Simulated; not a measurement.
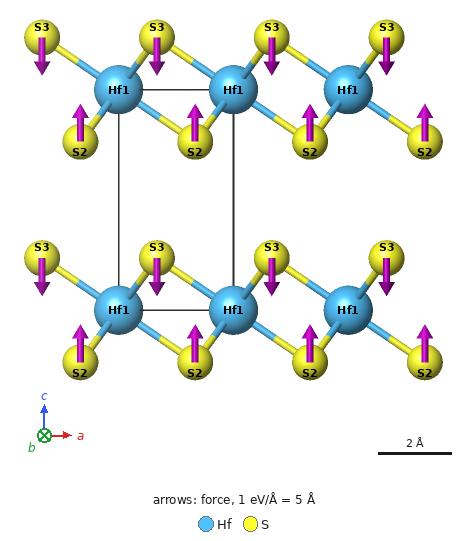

Starting geometry of a crystal of HfS2 (set up in P-3m1) with the computed forces as purple arrows. A ball-and-stick model of the cell of the calculation, repeated 2 × 1 × 1 with one cell outlined, seen along the b axis.

Theory: DFT LDA, scalar-relativistic, plane waves, PAW. (plane-wave cutoff 420 eV; k-point mesh 12 × 12 × 6; occupations gaussian; smearing width 0.02 eV; no spin polarisation; cell and atoms relaxed; force threshold 0.005 eV/Å; at most 80 steps)

Q: Is this structure relaxed? If not, where do the atoms go?

A: It isn't relaxed: the largest force vector, on S atoms, is 0.21 eV/Å. Measured relative to the changing cell, the final displacements run against the starting forces (cosine between the two patterns −1.00). The largest moves relative to the cell, 0.10 Å, are those of S2 and S3. S3 goes along +c. Hf stays in place. The volume changes by −10.4 %, with a = b 3.640 → 3.556 Å (−2.3 %), c 6.056 → 5.684 Å (−6.1 %). Among the contacts that change: Hf1–S2 2.541 → 2.511 Å. The space group stays P-3m1 (No. 164). After 5 accepted moves (6 points after the start) the energy has fallen by 67.5 meV per cell of the calculation. The largest force component goes from 0.21 to 0.0002 eV/Å. Pressure: −3.94 GPa at the start and −0.01 GPa at the end. At 1 point the geometry stayed and the basis and grid were re-selected for the new cell (energy shift of 0.8 meV per cell of the calculation at most each time). Cost: 68 s on 1 thread of AMD EPYC 7R43 64-Core Processor (Zen 3) (shared host), peak memory 0.48 GiB.
